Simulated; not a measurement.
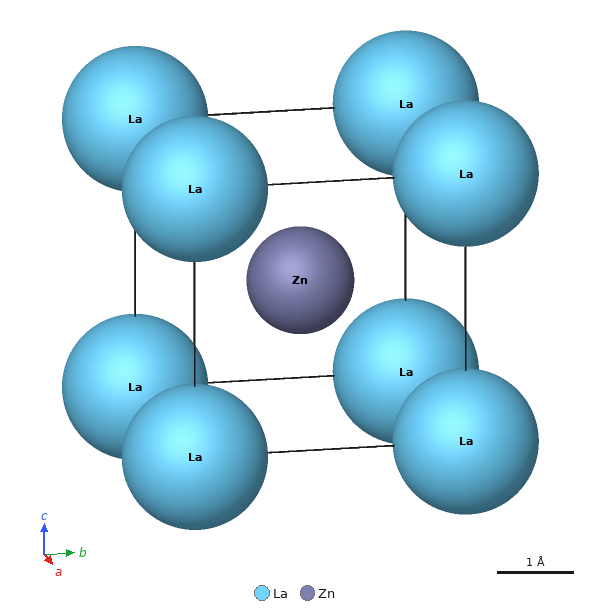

The figure gives a spheres-only picture of the atoms, viewed slightly off an axis. One conventional unit cell is framed, with atoms on its boundary repeated.

Find the formula by counting the atoms in the cell.

LaZn. The cell holds 1 La, 1 Zn, counting shared atoms by their share.

State the lattice type.

Primitive cubic.

What space-group symmetry does the structure have?

Pm-3m (No. 221), with La on 1a and Zn on 1b.

To which structure type does it belong?

Caesium chloride (CsCl, B2) type.

The model was built from a structure listed in the Materials Project. The cell was then strained or its atoms displaced on purpose. It was run through an electronic-structure code as a DFT input.

Timing: the run behind this (2 atoms in its input) took 4 s of wall time on one thread (processor not recorded). The program was a development build.
